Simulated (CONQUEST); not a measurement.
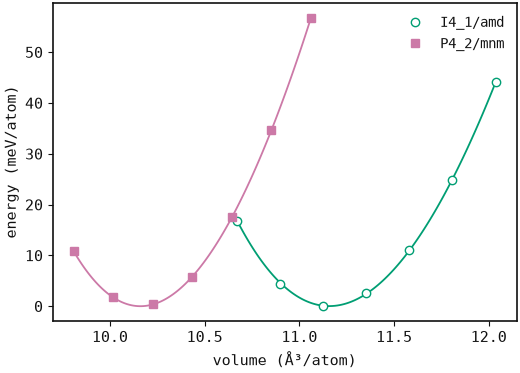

The plot gives the computed energy against volume, with one curve for each structure, for TiO₂. Each energy curve has its own zero, so the curves don't rank the structures.

How it was computed, with CONQUEST 1.3: DFT in numerical atomic orbitals with pseudopotentials, no spin polarisation; energies at scaled volumes of the given cell, shape and fractions fixed, counted from the fit's minimum, third-order Birch-Murnaghan fit. Level: LDA.

```json
{"setting": "occupations", "value": "Fermi–Dirac"}
{"setting": "smearing width", "value": "0.05 eV"}
{"setting": "potentials", "value": "PseudoDojo NC LDA"}
```

Settings that differ: I4_1/amd: k mesh 5×5×2; P4_2/mnm: k mesh 9×6×6.

Q: Order the curves by fitted equilibrium volume, smallest first.

A: P4_2/mnm 10.161, I4_1/amd 11.158 Å³/atom.

Q: Order the curves by fitted bulk modulus, smallest first.

A: I4_1/amd 234.1, P4_2/mnm 265.7 GPa.

Caveats: the atomic fractions, and in a volume scan the shape, are frozen while scaling, which makes layered, chain and framework solids too stiff.

The computed values:

I4_1/amd:
```json
{"volume (Å³/atom)": "10.67", "energy (meV/atom)": "16.73"}
{"volume (Å³/atom)": "10.90", "energy (meV/atom)": "4.36"}
{"volume (Å³/atom)": "11.13", "energy (meV/atom)": "0.12"}
{"volume (Å³/atom)": "11.35", "energy (meV/atom)": "2.60"}
{"volume (Å³/atom)": "11.58", "energy (meV/atom)": "10.96"}
{"volume (Å³/atom)": "11.81", "energy (meV/atom)": "24.91"}
{"volume (Å³/atom)": "12.04", "energy (meV/atom)": "44.08"}
```

P4_2/mnm:
```json
{"volume (Å³/atom)": "9.81", "energy (meV/atom)": "10.77"}
{"volume (Å³/atom)": "10.02", "energy (meV/atom)": "1.75"}
{"volume (Å³/atom)": "10.23", "energy (meV/atom)": "0.37"}
{"volume (Å³/atom)": "10.44", "energy (meV/atom)": "5.78"}
{"volume (Å³/atom)": "10.64", "energy (meV/atom)": "17.49"}
{"volume (Å³/atom)": "10.85", "energy (meV/atom)": "34.69"}
{"volume (Å³/atom)": "11.06", "energy (meV/atom)": "56.69"}
```

Timing: of two timed runs behind this (LDA equation of state), the shorter took 13 min of wall time and the longer 39 min, on one thread of AMD EPYC 9R45 (Zen 5) or Intel Xeon Platinum 8223CL (Skylake/Cascade Lake). The hosts were shared with other jobs.
